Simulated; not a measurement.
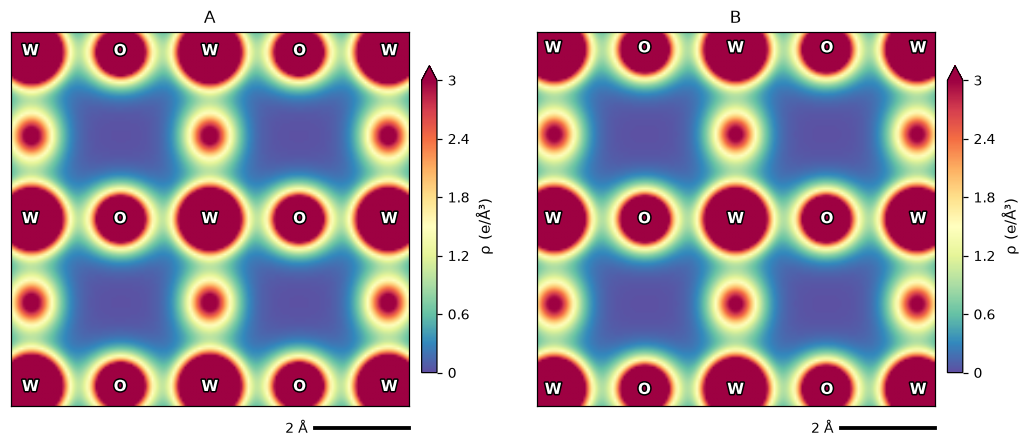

WO₃. The valence electron density of two cells that differ in size, on the (11̄0) plane of each (indices in the axes of the calculation cell), at one length scale and on one colour scale; one has 14.2 and the other 15.0 Å³ an atom.

All numbers below come from an electronic-structure code, DFT, PBE, plane-wave PAW, default files, scalar-relativistic, frozen cores.

The larger cell:

```
W O
1.0
     7.29800    0.00000    0.00000
    -3.64900    6.32025    0.00000
     0.00000    0.00000    3.89900
W O
3 9
Direct
  0.50000 0.00000 0.00000
  0.50000 0.50000 0.00000
  0.00000 0.50000 0.00000
  0.50000 0.00000 0.50000
  0.50000 0.50000 0.50000
  0.00000 0.50000 0.50000
  0.21157 0.42313 0.00000
  0.78843 0.21157 0.00000
  0.57687 0.78843 0.00000
  0.78843 0.57687 0.00000
  0.21157 0.78843 0.00000
  0.42313 0.21157 0.00000
```

The smaller cell: a = 7.174 Å, b = 7.174 Å, c = 3.833 Å, α = 90.00°, β = 90.00°, γ = 120.00°.

Q: Which is the denser cell? Describe the effect of the change.

A: Panel A is the smaller cell, by 5 % in volume. From the larger cell to the smaller, W–O goes from 1.95 to 1.92 Å, and the density at its midpoint from 0.99 to 1.1 e/Å³; the pressure goes from 3.0 to 16 GPa.

Cost: of two timed runs behind this (inputs of 12 atoms), the shorter took 15 s of wall time and the longer 20 s, on one thread of Intel Xeon Platinum 8259CL (Skylake/Cascade Lake). Launch command: `dft run input.yaml --threads 1 --pin off --max-ram 3072MiB --backend cpu --events-out ev --progress --plain --runs-dir out`. The hosts were shared, and the program was a development build.
